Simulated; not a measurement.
Read the following structure.

```
CELL_PARAMETERS angstrom
3.18321 0.00000 0.00000
-1.59160 2.75674 0.00000
0.00000 0.00000 23.66876
ATOMIC_POSITIONS crystal
W 0.33333 0.66667 0.63732
W 0.66667 0.33333 0.36268
S 0.33333 0.66667 0.29682
S 0.66667 0.33333 0.57144
S 0.33333 0.66667 0.42856
S 0.66667 0.33333 0.70318
```

Work out the structure from the coordinates.

It has the composition WS2. One cell contains 2 W, 4 S, 6 atoms in all. The polyhedra are WS6 trigonal prisms; they share edges. Each W has six S in a trigonal prismatic arrangement at 2.41 Å. Around each S lie three W in a trigonal pyramidal arrangement at 2.41 Å. Some metal-metal contacts may not be counted. The contacts within bonding distance build WS2 layers parallel to (001).

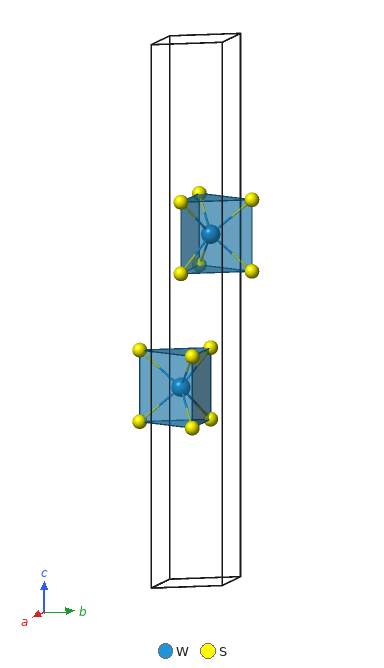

Crystal structure, polyhedral style, seen slightly off an axis. The frame is the simulation cell; atoms at its boundary are shown with their periodic copies. Some neighbours outside the box are added. Colours: tungsten blue, sulfur yellow.

Starting structure: a structure listed in the Materials Project. Earlier steps of the study, as a rule a relaxation of our own, may have changed the cell and positions, so they can lie some per cent off the listed ones. It was run through an electronic-structure code as a DFT input.

The PBEsol single point behind this (6 atoms in its input) needed 17 s on 2 threads of Intel Xeon at 2.5 GHz (Skylake/Cascade Lake), with a peak memory of 0.58 GiB. Command: `dft run input.yaml --threads 2 --pin off --max-ram 5120MiB --backend cpu --events-out ev --progress --plain --runs-dir out`. The host was shared, and the program was a development build.
